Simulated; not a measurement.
**Geometry relaxation of NiW13S28 (charge −1) (part 4 of 4)**

Continued. System: NiW13S28 (defect cell, 42 atoms in the cell, total charge −1). Method: DFT PBE+D3(BJ), scalar-relativistic, plane waves, PAW, spin-polarised; cutoff 420 eV, 2×2×2 k-mesh, Gaussian smearing of 0.01 eV, collinear spins. The structure derives from a Materials Project entry. It belongs to a series of runs on one base structure; here: Ni on a W site (d), charge -1, atoms relaxed at the host's cell.

File populations.tsv, continued
```
25	S	1_3P	-	2.178056	2.172748
26	S	0_3S	-	0.912094	0.905139
26	S	1_3P	-	2.333481	2.108925
27	S	0_3S	-	0.889677	0.888723
27	S	1_3P	-	2.178056	2.172748
28	S	0_3S	-	0.892920	0.893002
28	S	1_3P	-	2.159736	2.158651
29	S	0_3S	-	0.892614	0.892083
29	S	1_3P	-	2.163736	2.163341
30	S	0_3S	-	0.892614	0.892083
30	S	1_3P	-	2.163736	2.163341
31	S	0_3S	-	0.892471	0.891939
31	S	1_3P	-	2.164539	2.164181
32	S	0_3S	-	0.892614	0.892083
32	S	1_3P	-	2.163736	2.163341
33	S	0_3S	-	0.892471	0.891939
33	S	1_3P	-	2.164539	2.164181
34	S	0_3S	-	0.892471	0.891939
34	S	1_3P	-	2.164539	2.164181
35	S	0_3S	-	0.912096	0.905142
35	S	1_3P	-	2.333491	2.108913
36	S	0_3S	-	0.912096	0.905142
36	S	1_3P	-	2.333491	2.108913
37	S	0_3S	-	0.892052	0.889170
37	S	1_3P	-	2.181886	2.160224
38	S	0_3S	-	0.889676	0.888722
38	S	1_3P	-	2.178056	2.172746
39	S	0_3S	-	0.889676	0.888722
39	S	1_3P	-	2.178056	2.172746
40	S	0_3S	-	0.912096	0.905142
40	S	1_3P	-	2.333491	2.108913
41	S	0_3S	-	0.889676	0.888722
41	S	1_3P	-	2.178056	2.172746
```

Trajectory as extended XYZ (Å, eV, eV/Å), 4 frames, from step=1 to step=4
```
42
Lattice="6.3082 -5.4631 0.0000 1.5771 8.1946 0.0000 0.0000 0.0000 12.1452" Properties=species:S:1:pos:R:3:forces:R:3 step=1 energy=-166135.22545
Ni    6.3082   -3.6421    9.1088    0.0000   0.0000   0.0004
W     4.7308   -0.8852    9.1089   -0.2252   0.0761   0.0011
W     3.1763    1.8087    9.1089    0.1785   0.1569   0.0011
W     1.5783    4.5972    9.1090    0.2879   0.2003   0.0006
W     6.2865    1.8080    9.1089    0.0467  -0.2331   0.0011
W     4.6919    4.5314    9.1090   -0.3174   0.1492   0.0006
W     1.6150   -0.9339    9.1090    0.0295  -0.3495   0.0006
W     1.5772    0.9103    3.0363    0.0109  -0.0029   0.0002
W     6.3084   -1.8208    3.0363   -0.0030   0.0109   0.0002
W     4.7312    0.9105    3.0364    0.0000   0.0000   0.0002
W     3.1532    3.6416    3.0363    0.0030  -0.0070   0.0004
W     1.5771    6.3746    3.0363   -0.0075   0.0009   0.0004
W     6.3080    3.6421    3.0363   -0.0079  -0.0080   0.0002
W     3.1550   -1.8216    3.0363    0.0046   0.0061   0.0004
S     6.3082   -3.6421    1.4619    0.0000   0.0000  -0.0386
S     4.7323   -0.9104    1.4605    0.0017  -0.0040  -0.0414
S     3.1536    1.8200    1.4605   -0.0043   0.0005  -0.0414
S     1.5760    4.5540    1.4606   -0.0036  -0.0062  -0.0444
S     6.3076    1.8220    1.4605    0.0026   0.0034  -0.0414
S     4.7305    4.5509    1.4606    0.0072   0.0000  -0.0444
S     1.5789   -0.9103    1.4606   -0.0036   0.0062  -0.0444
S     1.5812    0.9015    7.5645   -0.0722   0.0283   0.0103
S     6.3140   -1.8129    7.5645    0.0116  -0.0767   0.0103
S     4.7312    0.9105    7.5129    0.0000   0.0000   0.0534
S     3.1230    3.6284    7.5323    0.0067  -0.0387   0.0476
S     1.5808    6.4074    7.5323   -0.0369   0.0135   0.0476
S     6.2983    3.6430    7.5645    0.0606   0.0483   0.0103
S     3.1815   -1.8412    7.5323    0.0302   0.0252   0.0476
S     6.3082   -3.6421    4.6108    0.0000   0.0000   0.0370
S     4.7324   -0.9105    4.6121    0.0013  -0.0031   0.0413
S     3.1535    1.8200    4.6121   -0.0033   0.0004   0.0413
S     1.5760    4.5540    4.6120   -0.0032  -0.0053   0.0443
S     6.3076    1.8221    4.6121    0.0020   0.0027   0.0413
S     4.7305    4.5509    4.6120    0.0062  -0.0001   0.0443
S     1.5788   -0.9102    4.6120   -0.0030   0.0054   0.0443
S     1.5812    0.9015   10.6532   -0.0721   0.0287  -0.0101
S     6.3139   -1.8129   10.6532    0.0112  -0.0768  -0.0101
S     4.7312    0.9105   10.7048    0.0000   0.0000  -0.0527
S     3.1229    3.6283   10.6857    0.0078  -0.0387  -0.0499
S     1.5807    6.4075   10.6857   -0.0374   0.0125  -0.0499
S     6.2984    3.6430   10.6532    0.0609   0.0481  -0.0101
S     3.1817   -1.8412   10.6857    0.0296   0.0261  -0.0499
42
Lattice="6.3082 -5.4631 0.0000 1.5771 8.1946 0.0000 0.0000 0.0000 12.1452" Properties=species:S:1:pos:R:3:forces:R:3 step=2 energy=-166135.23350
Ni    6.3082   -3.6421    9.1089    0.0000   0.0000   0.0004
W     4.7144   -0.8793    9.1090    0.0137   0.0133  -0.0003
W     3.1895    1.8200    9.1090    0.0046  -0.0185  -0.0003
W     1.6084    4.6150    9.1090   -0.2010  -0.0447  -0.0003
W     6.2896    1.7909    9.1090   -0.0183   0.0052  -0.0003
W     4.6615    4.5485    9.1090    0.1392  -0.1517  -0.0003
W     1.6154   -0.9688    9.1090    0.0617   0.1964  -0.0003
W     1.5783    0.9103    3.0363   -0.0114   0.0022  -0.0001
W     6.3078   -1.8199    3.0363    0.0038  -0.0110  -0.0001
W     4.7312    0.9105    3.0362    0.0000   0.0000   0.0003
W     3.1542    3.6413    3.0362   -0.0077   0.0053   0.0000
W     1.5763    6.3739    3.0362    0.0084   0.0040   0.0000
W     6.3074    3.6411    3.0363    0.0076   0.0088  -0.0001
W     3.1548   -1.8205    3.0362   -0.0007  -0.0093   0.0000
S     6.3082   -3.6421    1.4598    0.0000   0.0000   0.0043
S     4.7322   -0.9104    1.4569    0.0029  -0.0007   0.0251
S     3.1537    1.8201    1.4569   -0.0021  -0.0021   0.0251
S     1.5760    4.5528    1.4573   -0.0015   0.0023   0.0249
S     6.3076    1.8219    1.4569   -0.0008   0.0028   0.0251
S     4.7315    4.5515    1.4573   -0.0013  -0.0025   0.0249
S     1.5778   -0.9097    1.4573    0.0028   0.0001   0.0249
S     1.5823    0.8899    7.5810   -0.0684   0.0637  -0.0382
S     6.3234   -1.8062    7.5810   -0.0210  -0.0911  -0.0382
S     4.7312    0.9105    7.5118    0.0000   0.0000   0.0345
S     3.1236    3.6253    7.5227   -0.0104  -0.0120   0.0146
S     1.5778    6.4084    7.5227   -0.0052   0.0151   0.0146
S     6.2878    3.6478    7.5810    0.0894   0.0274  -0.0382
S     3.1838   -1.8391    7.5227    0.0157  -0.0030   0.0146
S     6.3082   -3.6421    4.6127    0.0000   0.0000  -0.0037
S     4.7322   -0.9103    4.6156    0.0030  -0.0012  -0.0251
S     3.1538    1.8201    4.6156   -0.0026  -0.0020  -0.0251
S     1.5760    4.5529    4.6152   -0.0018   0.0019  -0.0247
S     6.3076    1.8218    4.6156   -0.0004   0.0032  -0.0251
S     4.7315    4.5515    4.6152   -0.0008  -0.0025  -0.0247
S     1.5778   -0.9098    4.6152    0.0026   0.0006  -0.0247
S     1.5823    0.8899   10.6370   -0.0686   0.0640   0.0381
S     6.3234   -1.8062   10.6370   -0.0212  -0.0914   0.0381
S     4.7312    0.9105   10.7063    0.0000   0.0000  -0.0344
S     3.1237    3.6254   10.6953   -0.0107  -0.0122  -0.0144
S     1.5778    6.4083   10.6953   -0.0052   0.0153  -0.0144
S     6.2878    3.6478   10.6370    0.0897   0.0273   0.0381
S     3.1838   -1.8391   10.6953    0.0159  -0.0032  -0.0144
42
Lattice="6.3082 -5.4631 0.0000 1.5771 8.1946 0.0000 0.0000 0.0000 12.1452" Properties=species:S:1:pos:R:3:forces:R:3 step=3 energy=-166135.24253
Ni    6.3082   -3.6421    9.1086    0.0000   0.0000   0.0004
W     4.7179   -0.8820    9.1087    0.0009   0.0110  -0.0001
W     3.1854    1.8183    9.1087    0.0091  -0.0062  -0.0001
W     1.5946    4.6092    9.1087   -0.0017   0.0067  -0.0001
W     6.2902    1.7953    9.1087   -0.0099  -0.0047  -0.0001
W     4.6734    4.5395    9.1087   -0.0050  -0.0048  -0.0001
W     1.6173   -0.9540    9.1087    0.0067  -0.0019  -0.0001
W     1.5773    0.9104    3.0365    0.0001  -0.0003  -0.0001
W     6.3082   -1.8208    3.0365    0.0001   0.0002  -0.0001
W     4.7312    0.9105    3.0365    0.0000   0.0000  -0.0001
W     3.1536    3.6414    3.0365    0.0010   0.0002  -0.0002
W     1.5767    6.3744    3.0365   -0.0003  -0.0009  -0.0002
W     6.3081    3.6419    3.0365   -0.0003   0.0000  -0.0001
W     3.1550   -1.8211    3.0365   -0.0007   0.0007  -0.0002
S     6.3082   -3.6421    1.4595    0.0000   0.0000   0.0083
S     4.7326   -0.9107    1.4584   -0.0002   0.0016   0.0040
S     3.1532    1.8199    1.4584    0.0015  -0.0006   0.0040
S     1.5757    4.5532    1.4586    0.0002   0.0017   0.0035
S     6.3077    1.8224    1.4584   -0.0012  -0.0010   0.0040
S     4.7313    4.5511    1.4586   -0.0015  -0.0007   0.0035
S     1.5783   -0.9096    1.4586    0.0013  -0.0010   0.0035
S     1.5764    0.9003    7.5747   -0.0036   0.0007  -0.0001
S     6.3175   -1.8165    7.5747    0.0012  -0.0035  -0.0001
S     4.7312    0.9105    7.5148    0.0000   0.0000  -0.0087
S     3.1219    3.6257    7.5274    0.0061   0.0069   0.0027
S     1.5790    6.4097    7.5274    0.0029  -0.0088   0.0027
S     6.2997    3.6478    7.5747    0.0024   0.0028  -0.0001
S     3.1844   -1.8408    7.5274   -0.0091   0.0019   0.0027
S     6.3082   -3.6421    4.6135    0.0000   0.0000  -0.0086
S     4.7326   -0.9107    4.6147   -0.0001   0.0015  -0.0043
S     3.1532    1.8199    4.6147    0.0013  -0.0006  -0.0043
S     1.5757    4.5532    4.6145    0.0001   0.0016  -0.0039
S     6.3077    1.8224    4.6147   -0.0012  -0.0009  -0.0043
S     4.7313    4.5511    4.6145   -0.0014  -0.0007  -0.0039
S     1.5783   -0.9096    4.6145    0.0013  -0.0009  -0.0039
S     1.5764    0.9003   10.6428   -0.0037   0.0008   0.0004
S     6.3175   -1.8165   10.6428    0.0012  -0.0036   0.0004
S     4.7312    0.9105   10.7026    0.0000   0.0000   0.0093
S     3.1219    3.6257   10.6900    0.0061   0.0069  -0.0021
S     1.5790    6.4097   10.6900    0.0029  -0.0088  -0.0021
S     6.2997    3.6478   10.6428    0.0025   0.0028   0.0004
S     3.1844   -1.8408   10.6900   -0.0091   0.0019  -0.0021
42
Lattice="6.3082 -5.4631 0.0000 1.5771 8.1946 0.0000 0.0000 0.0000 12.1452" Properties=species:S:1:pos:R:3:forces:R:3 step=4 energy=-166135.24253
Ni    6.3082   -3.6421    9.1086    0.0000   0.0000   0.0004
W     4.7179   -0.8820    9.1087    0.0009   0.0110  -0.0001
W     3.1854    1.8183    9.1087    0.0091  -0.0062  -0.0001
W     1.5946    4.6092    9.1087   -0.0017   0.0068  -0.0001
W     6.2902    1.7953    9.1087   -0.0099  -0.0047  -0.0001
W     4.6734    4.5395    9.1087   -0.0050  -0.0048  -0.0001
W     1.6173   -0.9540    9.1087    0.0067  -0.0019  -0.0001
W     1.5773    0.9104    3.0365    0.0001  -0.0002  -0.0001
W     6.3082   -1.8208    3.0365    0.0001   0.0002  -0.0001
W     4.7312    0.9105    3.0365    0.0000   0.0000  -0.0001
W     3.1536    3.6414    3.0365    0.0010   0.0002  -0.0002
W     1.5767    6.3744    3.0365   -0.0003  -0.0009  -0.0002
W     6.3081    3.6419    3.0365   -0.0003   0.0000  -0.0001
W     3.1550   -1.8211    3.0365   -0.0006   0.0007  -0.0002
S     6.3082   -3.6421    1.4595    0.0000   0.0000   0.0083
S     4.7326   -0.9107    1.4584   -0.0002   0.0016   0.0040
S     3.1532    1.8199    1.4584    0.0015  -0.0006   0.0040
S     1.5757    4.5532    1.4586    0.0002   0.0016   0.0035
S     6.3077    1.8224    1.4584   -0.0013  -0.0010   0.0040
S     4.7313    4.5511    1.4586   -0.0015  -0.0007   0.0035
S     1.5783   -0.9096    1.4586    0.0013  -0.0010   0.0035
S     1.5764    0.9003    7.5747   -0.0036   0.0007  -0.0001
S     6.3175   -1.8165    7.5747    0.0012  -0.0035  -0.0001
S     4.7312    0.9105    7.5148    0.0000   0.0000  -0.0087
S     3.1219    3.6257    7.5274    0.0062   0.0069   0.0027
S     1.5790    6.4097    7.5274    0.0029  -0.0088   0.0027
S     6.2997    3.6478    7.5747    0.0024   0.0028  -0.0001
S     3.1844   -1.8408    7.5274   -0.0090   0.0019   0.0027
S     6.3082   -3.6421    4.6135    0.0000   0.0000  -0.0086
S     4.7326   -0.9107    4.6147   -0.0001   0.0015  -0.0043
S     3.1532    1.8199    4.6147    0.0014  -0.0006  -0.0043
S     1.5757    4.5532    4.6145    0.0001   0.0016  -0.0038
S     6.3077    1.8224    4.6147   -0.0012  -0.0009  -0.0043
S     4.7313    4.5511    4.6145   -0.0014  -0.0007  -0.0038
S     1.5783   -0.9096    4.6145    0.0013  -0.0008  -0.0038
S     1.5764    0.9003   10.6428   -0.0037   0.0008   0.0004
S     6.3175   -1.8165   10.6428    0.0012  -0.0036   0.0004
S     4.7312    0.9105   10.7026    0.0000   0.0000   0.0093
S     3.1219    3.6257   10.6900    0.0061   0.0069  -0.0021
S     1.5790    6.4097   10.6900    0.0029  -0.0088  -0.0021
S     6.2997    3.6478   10.6428    0.0025   0.0028   0.0004
S     3.1844   -1.8408   10.6900   -0.0091   0.0019  -0.0021
```

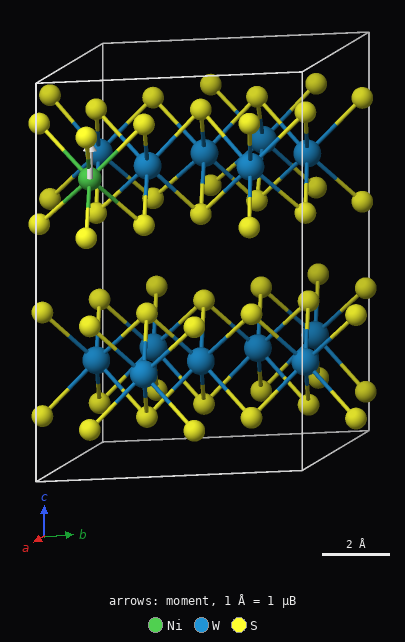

**Figure 1.** Magnetic moments of the sites as white arrows (ball-and-stick view of the cell of the calculation, seen slightly off an axis; bonded neighbours outside the cell are drawn too); small moments hardly show. The run is collinear, so the axis drawn is arbitrary. Site moments: Ni1 (1.21 μB); S22, S23, S27, S36, S37, S41 (0.15 μB). They are counted near the atoms and needn't add up to the moment of the cell. Atoms are counted from 1 in the order of the input.

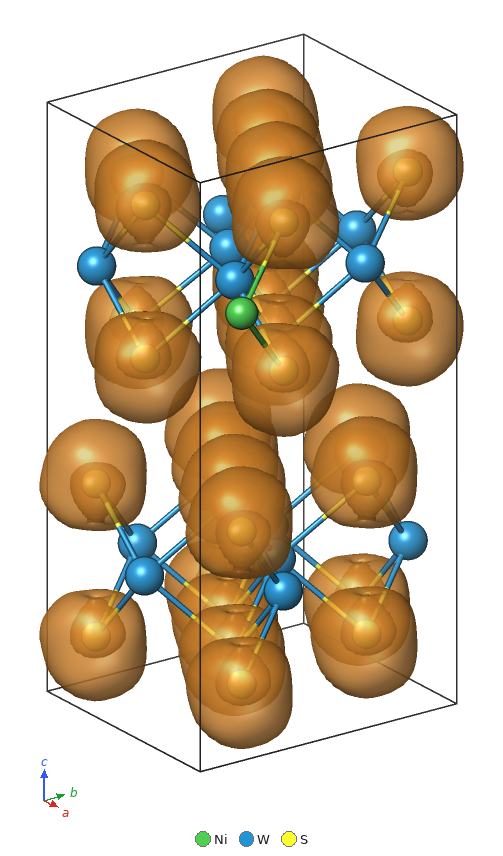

**Figure 2.** Isosurface of the electron localisation function at 0.7 (orange), seen slightly off an axis. Only the valence region is drawn (cores and ρ < 0.01 e/Å³ removed). Sticks mark near contacts. The outline is the calculation cell. Along the contacts the grid gives the following. Ni–S (2.38 Å): the ELF is about 0.45 at the midpoint (a polar contact without a shared pair, in a metal). W–S (2.40 Å): the ELF is about 0.45 at the midpoint. The fields are those of the smooth PAW valence density.

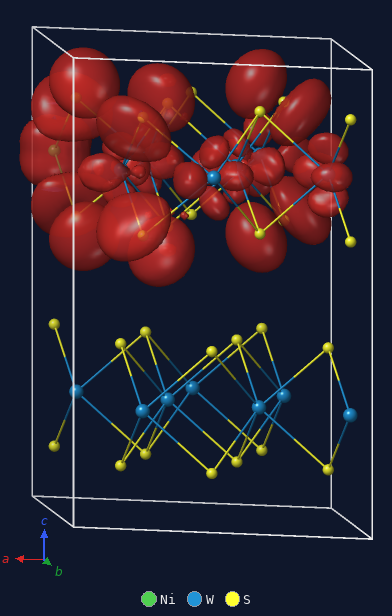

**Figure 3.** Isosurfaces of the spin density (up minus down) at +0.01 (red) and −0.01 e/Å³ (blue), seen at an oblique angle. Sticks mark near contacts. The outline is the calculation cell. The largest spin moments sit on Ni: +1.2 μB in one cell of 42 atoms. The cell of the calculation (42 atoms) carries 3.0 μB net.

Time and hardware: a run of the PBE+D3(BJ) relaxation behind this (42 atoms in its input) needed 3.3 min of wall time on 4 threads of Arm Neoverse V1, with a peak memory of 3.5 GiB. Launch command: `dft run input.yaml --threads 4 --pin off --max-ram 6144MiB --backend cpu --events-out ev --progress --plain --runs-dir out`. The machine was shared with other jobs. The program was a development build.
